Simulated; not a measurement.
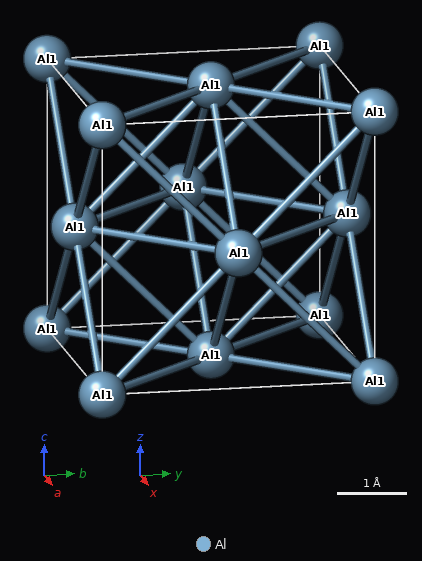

Energy scan for crystalline Al (Fm-3m), in which the cell is strained equally along x and y and separately along z, with the atoms kept at their fractional coordinates. x, y and z are the Cartesian axes of the input. The picture shows the reference cell. The picture is a ball-and-stick view of the conventional cell (4 times the calculation's cell), seen slightly off an axis. Lengths and directions refer to the drawn axes.

These are results of DFT LDA, scalar-relativistic, plane waves, PAW, not measurements. Set-up: plane-wave cutoff 420 eV; k-point mesh 20 × 20 × 20; occupations gaussian; smearing width 0.15 eV; no spin polarisation. Energies (free energies at the smearing named) are counted from the cell as listed in its source, which wasn't relaxed.

The input:
```yaml
crystal:
  lattice:
    - [0.0, 2.02398, 2.02398]
    - [2.02398, 0.0, 2.02398]
    - [2.02398, 2.02398, 0.0]
  atoms:
    - { symbol: Al, position: [0.0, 0.0, 0.0] }
basis:
  ecutwfc: 420
kpoints:
  mp_grid: { grid: [20, 20, 20] }
hamiltonian:
  xc: lda
scf:
  occupations: { method: gaussian, width: 0.15 }
output:
  forces: true
  stress: true
  eigenvalues: true
```

### What energies does the calculation give on a grid with rows −0.050, −0.025, 0.000, 0.025, 0.050 and columns −0.050, −0.025, 0.000, 0.025, 0.050 (strain along x and y; strain along z)?

Rows: strain along x and y; columns: strain along z; values in meV/atom.

```
        −0.050  −0.025  0.000  0.025  0.050
−0.050    40.7    19.8    9.0    7.2   12.5
−0.025     3.8    −6.1   −8.5   −3.2    8.3
 0.000    −5.6    −6.8    0.0   12.1   29.5
 0.025     7.0    13.2   26.7   45.8   68.9
 0.050    35.2    49.9   69.2   93.3  121.1
```

In pairs of (strain along x and y; strain along z): the lowest computed point lies at (−0.025, 0.000) (−8.5 meV/atom), the highest at (0.050, 0.050) (121.1 meV/atom). The valley is tilted: raising the in-plane strain is made harder by raising the strain along z. Over the ranges scanned the energy rises more along the first axis, the in-plane strain. The pressure runs from −10.2 GPa at (0.050, 0.050) to 11.2 GPa at (−0.050, −0.050).

Cost: 25 of the runs behind this (LDA single point) took 1.1 to 3.2 s of wall time each (median 2.9 s), on one thread (processor not recorded). The program was a development build.
